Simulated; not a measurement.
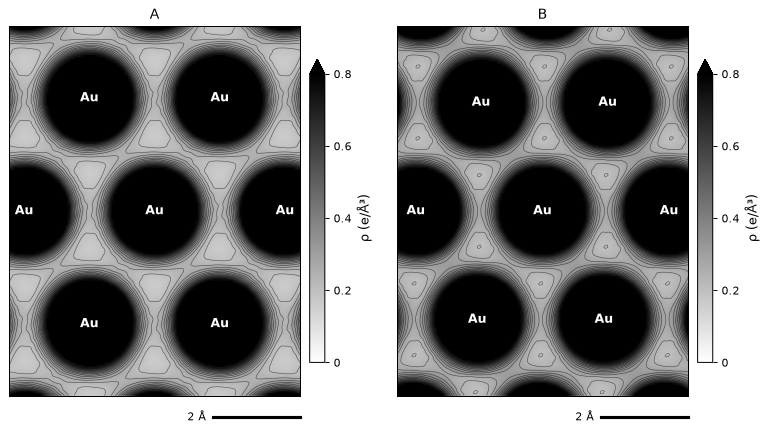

Au. The valence electron density of two cells that differ in size and shape, on the (001) plane of each (indices in the axes of the calculation cell), at one length scale and on one colour scale; one has 16.9 and the other 18.7 Å³ an atom.

Computed without spin polarisation.

Theory: DFT PBEsol, scalar-relativistic, plane waves, PAW.

In a PAW calculation such maps are meaningful between the atoms, not at the nuclei.

Which panel shows the smaller cell, and what does the compression change?

Answer. Panel B is the smaller cell, by 10 % in volume. From the larger cell to the smaller, the shortest Au–Au contact goes from 2.98 to 2.85 Å, and the density at its midpoint from 0.23 to 0.31 e/Å³; the pressure goes from −13 to 1.8 GPa.

Cost: of two timed runs behind this (PBEsol single point), the shorter needed 11 s of wall time and the longer 24 s, on one thread of Intel Xeon at 2.5 GHz (Skylake/Cascade Lake). The hosts were shared, and the program was a development build.
